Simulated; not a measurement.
System: Al₂Cu, space group Fm-3m (No. 225).

The given structure:
```yaml
crystal:
  lattice:
    - [-2.04528, 2.04528, 2.89246]
    - [2.04528, -2.04528, 2.89246]
    - [2.04528, 2.04528, -2.89246]
  atoms:
    - { symbol: Al, position: [0.75000, 0.25000, 0.50000] }
    - { symbol: Al, position: [0.25000, 0.75000, 0.50000] }
    - { symbol: Cu, position: [0.50000, 0.50000, 0.00000] }
```

One of the inputs:
```
crystal:
  lattice:
    - [-2.0452782062, 2.0452782062, 2.8924627113]
    - [2.0452782062, -2.0452782062, 2.8924627113]
    - [2.0452782062, 2.0452782062, -2.8924627113]
  atoms:
    - { symbol: Al, position: [0.75, 0.25, 0.5] }
    - { symbol: Al, position: [0.25, 0.75, 0.5] }
    - { symbol: Cu, position: [0.5, 0.5, 0.0] }
basis:
  ecutwfc: 420
kpoints:
  mp_grid: { grid: [14, 14, 14] }
hamiltonian:
  xc: pbe
scf:
  occupations: { method: fermi_dirac, width: 0.15 }
output:
  eigenvalues: true
phonons:
  method: dfpt
  eigenvectors: true
```

Command:
```bash
dft run input.yaml --threads 1 --pin off --max-ram 3072MiB --backend cpu --events-out ev --progress --plain --runs-dir out
```

Method: mode Grüneisen parameters, minus d ln(frequency) over d ln(volume), from cells at 0.98 and 1.02 times the rest volume with shape and atoms relaxed, modes matched by rank; plane waves with PAW datasets, Γ-centred k mesh. Level: PBE, no spin polarisation.

- wave cutoff: 420 eV
- k mesh: 14×14×14
- occupations: Fermi–Dirac
- smearing width: 0.15 eV
- phonon method: linear response
- q mesh: 1×1×1

What does the calculation give for the mode Grüneisen parameters against frequency?

They run from 1.83 to 1.96; none is negative, so every mode shown stiffens under compression.

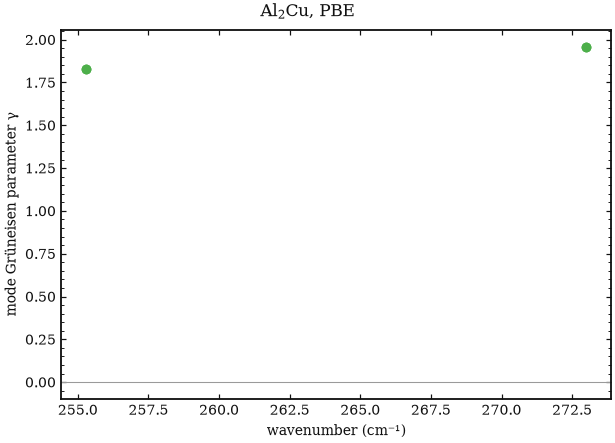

Limits of the calculation: metal sensitive to the k mesh; structure snapped to symmetry.

Wall times: PBE single point (2 runs, 3 atoms), 3.1 to 3.6 s each; PBE phonon run (3 runs), 40 to 54 s each; PBE cell relaxation (3 atoms), 44 s. They ran on one thread of AMD EPYC 7R43 (Zen 3). Each time covers all that its run computed. The hosts were shared, so the times are rough. The program was a development build.
